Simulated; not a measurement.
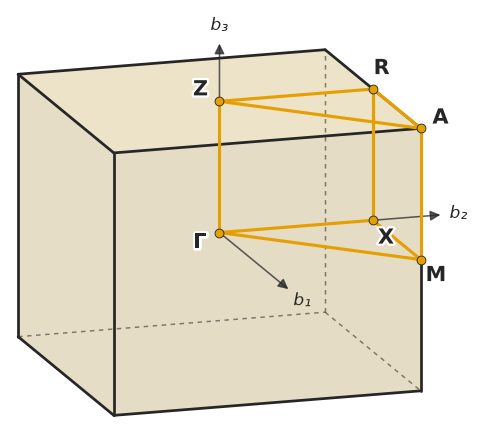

For ZnNi, coordinates from a relaxation at fixed volume with DFT r2SCAN, scalar-relativistic, plane waves, PAW: the first Brillouin zone and its special points. The drawing is computed from the coordinates (standard cell, symmetry found to 0.002 Å).

Space group No. 123, P4/mmm; a = 2.719 Å, b = 2.719 Å, c = 3.220 Å, α = 90.00°, β = 90.00°, γ = 90.00°.

Labels and path follow the convention of Hinuma et al. (2017), as computed by seekpath; the arrows show the directions of the reciprocal primitive vectors b₁, b₂, b₃, in which coordinates are given; lengths include the factor 2π.

List the special points with their coordinates and distances from Γ.

Answer.
```csv
point,k₁,k₂,k₃,length of k (1/Å)
Γ,0,0,0,0.000
Z,0,0,1/2,0.976
M,1/2,1/2,0,1.634
A,1/2,1/2,1/2,1.903
R,0,1/2,1/2,1.512
X,0,1/2,0,1.155
```

What is the zone's volume?

Answer. (2π)³ over the primitive cell's volume of 23.81 Å³: 10.4 Å⁻³.

A run of the r2SCAN fixed-volume relaxation behind this (2 atoms in its input) took 42 s of wall time on one thread of Arm Neoverse V2, with a peak memory of 0.52 GiB. The host was shared with other jobs. The program was a development build.
